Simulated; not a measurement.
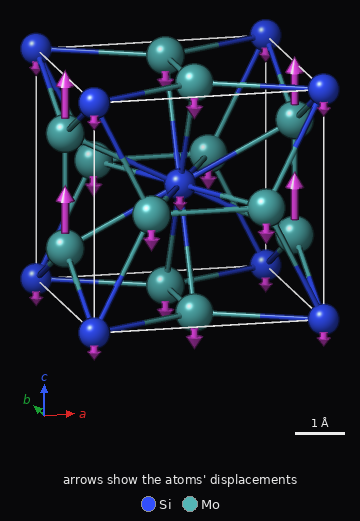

One vibrational mode of a crystal of SiMo$_{3}$ at the zone centre. The pink arrows are the displacements of the atoms (eigenvector over the root of the mass), of arbitrary overall length and sign. The picture is a ball-and-stick view of the cell of the calculation, seen slightly off an axis.

Computed with an electronic-structure code, DFT PBE, scalar-relativistic, plane waves, PAW. Settings: plane-wave cutoff 420 eV; k-point mesh 8 × 8 × 8; occupations fermi dirac; smearing width 0.15 eV; no spin polarisation.

The frequencies depend somewhat on the k-mesh and the smearing.

Question: Describe the mode and give its frequency.

Answer: This is the T₁u mode (triply degenerate; one member of the set is drawn) at 141 cm⁻¹, the lowest optical level, infrared-active by symmetry. All motion is along c; the kinetic energy is shared as Mo 98 %, Si 2 %. The crystal is a metal, so free carriers screen the infrared response.

The PBE phonon run behind this took 13 min of wall time on one thread of Arm Neoverse V1, with a peak memory of 2.1 GiB. Command: `dft run input.yaml --threads 1 --pin off --max-ram 2560MiB --backend cpu --events-out ev --progress --plain --runs-dir out`. The host was shared with other jobs. The program was a development build.
